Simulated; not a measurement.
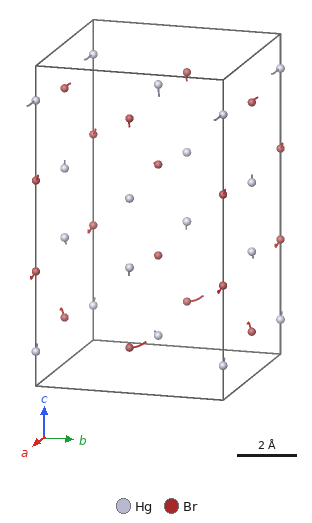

Molecular dynamics of a 16-atom cell of HgBr (set up in I4/mmm), 84 fs long. Lines trace each atom's path, in the colour of its element; spheres stand at the starting positions. Seen slightly off an axis in the simulation cell.

Theory: DFT PBE+D3(BJ), scalar-relativistic, plane waves, PAW. Set-up: plane-wave cutoff 420 eV; k-point mesh 2 × 2 × 1; Fermi-Dirac smearing 0.155 eV; volume 1.06 times that of the reference crystal; Nosé-Hoover thermostat (NVT); set temperature 1800 K; time step 3 fs.

The input:
```yaml
crystal:
  lattice:
    - [4.7513957525, -4.7513957525, 0.0]
    - [-4.7513957525, -4.7513957525, 0.0]
    - [0.0, 0.0, -11.3380945853]
  atoms:
    - { symbol: Hg, position: [0.0, 0.5, 0.392] }
    - { symbol: Hg, position: [0.5, 0.5, 0.892] }
    - { symbol: Hg, position: [0.5, 0.0, 0.392] }
    - { symbol: Hg, position: [0.0, 0.0, 0.892] }
    - { symbol: Hg, position: [0.0, 0.5, 0.608] }
    - { symbol: Hg, position: [0.5, 0.5, 0.108] }
    - { symbol: Hg, position: [0.5, 0.0, 0.608] }
    - { symbol: Hg, position: [0.0, 0.0, 0.108] }
    - { symbol: Br, position: [0.0, 0.5, 0.142] }
    - { symbol: Br, position: [0.5, 0.5, 0.642] }
    - { symbol: Br, position: [0.5, 0.0, 0.142] }
    - { symbol: Br, position: [0.0, 0.0, 0.642] }
    - { symbol: Br, position: [0.0, 0.5, 0.858] }
    - { symbol: Br, position: [0.5, 0.5, 0.358] }
    - { symbol: Br, position: [0.5, 0.0, 0.858] }
    - { symbol: Br, position: [0.0, 0.0, 0.358] }
basis:
  ecutwfc: 420
kpoints:
  mp_grid: { grid: [2, 2, 1], shift: [0.5, 0.5, 0.0] }
hamiltonian:
  xc: pbe
  dispersion: d3bj
scf:
  occupations: { method: fermi_dirac, width: 0.1551 }
  lower_state_search: "off"
  convergence: { dr2_threshold: 1.0e-07 }
output:
  forces: true
  stress: true
md:
  timestep: 3.0
  n_steps: 28
  ensemble: nvt_nose_hoover
  temperature: 1800.0
  initial_velocities: maxwell_boltzmann
  seed: 57269
```

Run as
```bash
dft run input.yaml --threads 4 --pin off --max-ram 5120MiB --backend cpu --events-out ev --progress --plain --runs-dir out
```

**Describe the motion.**

In the second half of the run the atoms are, in the root-mean-square, this far from where they began (common drift taken out): Br 0.41 Å, Hg 0.29 Å. The run lasts only 84 fs, too short to tell vibration from diffusion. The mean temperature in the second half is 1346 K (standard deviation 332 K). The potential energy is still drifting at the end, so the run hasn't reached equilibrium. The potential energy in the second half lies on average 53.3 meV per atom above the first frame. The mean pressure there is 0.7 GPa. The conserved quantity stays between −0.2 and 0.036 meV per atom of its start. A straight-line fit has a slope that amounts to +0.055 meV per atom over 84 fs (under 0.1 % of the mean kinetic energy), and the ripple about it is 0.2 % of the kinetic energy's fluctuation. With a drift under 2 % and a ripple under 7 %, the integration is accurate.

The run took roughly 7 core-minutes on a shared host.
